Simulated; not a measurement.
## Electronic structure of Ga4As4H (slab) in real space

Input

```
crystal:
  lattice:
    - [4.0495347753, 0.0, 0.0]
    - [-2.0247673877, 3.506999989, 0.0]
    - [0.0, 0.0, 26.3769492132]
  atoms:
    - { symbol: As, position: [0.3333333333, 0.6666666667, 0.1516475604] }
    - { symbol: Ga, position: [0.6666666667, 0.3333333333, 0.1834795376] }
    - { symbol: As, position: [0.6666666667, 0.3333333333, 0.2781491161] }
    - { symbol: Ga, position: [0.3333333333, 0.6666666667, 0.3099810932] }
    - { symbol: As, position: [0.3333333333, 0.6666666667, 0.4064123608] }
    - { symbol: Ga, position: [0.6666666667, 0.3333333333, 0.4367072899] }
    - { symbol: As, position: [0.6666666667, 0.3333333333, 0.5355940964] }
    - { symbol: Ga, position: [0.3333333333, 0.6666666667, 0.5640132637] }
    - { symbol: H, position: [0.4444444444, 1.1111111111, 0.6117822453], spin: 1.0 }
basis:
  ecutwfc: 420
kpoints:
  mp_grid: { grid: [9, 9, 1] }
hamiltonian:
  xc: pbe
  pseudopotentials: { kind: paw, paw: { folder: soft_1 } }
scf:
  occupations: { method: gaussian, width: 0.05 }
output:
  forces: true
  eigenvalues: true
  populations: true
  write_density: true
  write_potential: true
  elf: true
  volumetric_format: npy
magnetization:
  spin_polarized: true
relax:
  adjacent_minimum: "off"
  f_tol: 0.025
  max_steps: 16
  constraints: [{ sites: [0, 1, 2, 3, 4, 5, 6, 7] }, { sites: [8], fix: xy }]
efield:
  axis: 3
  dipole_correction: true
  ramp_width: 0.04
```

Launched as:

```sh
dft run input.yaml --threads 4 --pin off --max-ram 12288MiB --backend cpu --events-out ev --progress --plain --runs-dir out
```

The fields are those of the run's last geometry, not of the input's.

A point of a scan over the structure, not its minimum; not relaxed (largest force 1.8 eV/Å); PAW files of the earlier set (soft_1); spin-polarised.

Level of theory: DFT PBE, scalar-relativistic, plane waves, PAW.

Core electrons are frozen (PAW), and the valence fields are smoothed inside the atomic spheres.

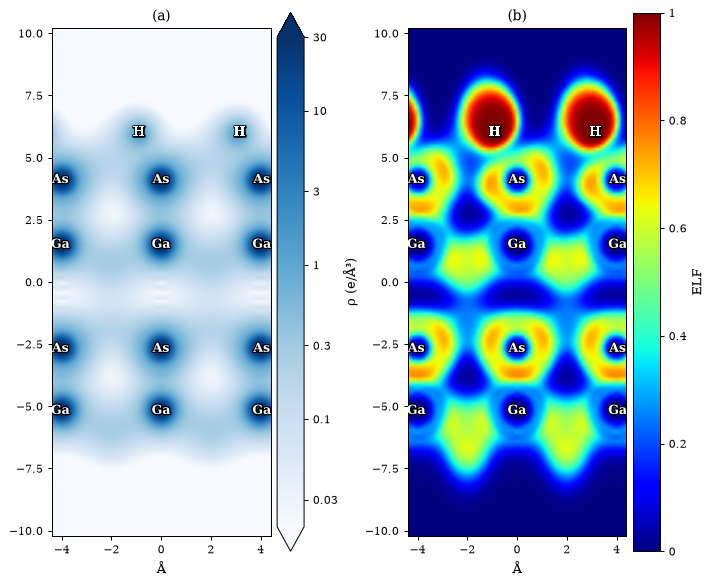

Figure 1. (a) valence electron density; (b) electron localisation function on the (11̄0) plane of the calculation cell, a cut from vacuum to vacuum.

Question: Describe what can be read from this map.

Answer: The plane passes through Ga, As and H nuclei.
Ga–As (2.50 Å): ρ is about 0.43 e/Å³ halfway; the ELF peaks at about 0.75 between the atoms.
Ga–As (2.61 Å): ρ at the midpoint is about 0.4 e/Å³; the ELF peaks at about 0.75 between the atoms.
The density dies away to nearly zero in the vacuum.

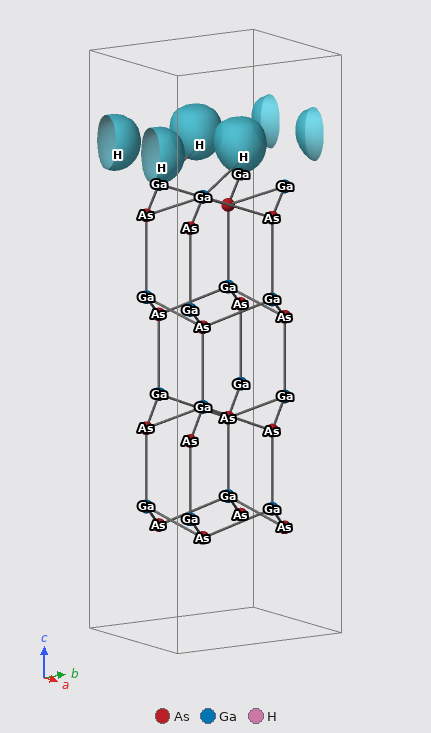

Figure 2. Isosurface of the ELF at 0.9 (cyan), seen slightly off an axis. Only the valence region is drawn (cores and ρ < 0.01 e/Å³ removed). Sticks mark near contacts.

Question: Identify the bonds, lone pairs and shells in this picture.

Answer: The ELF exceeds this value in one region around a hydrogen nucleus, counted in one cell of 9 atoms. Counts are for one cell; the picture repeats the cell along the surface. Profiles from the grid: Ga–H (1.99 Å): the ELF climbs to about 1 towards the hydrogen. Ga–As (2.46 Å): the ELF peaks at about 0.80 between the atoms.

Question: Does the calculation give a band gap?

Answer: It has no gap at the Fermi level at this level of theory.

Time and hardware: the PBE relaxation behind this (9 atoms in its input) took 1.9 min (wall time) on 4 threads of AMD EPYC 9R45 (Zen 5), with a peak memory of 1.9 GiB. The host was shared with other jobs. The program was a development build.
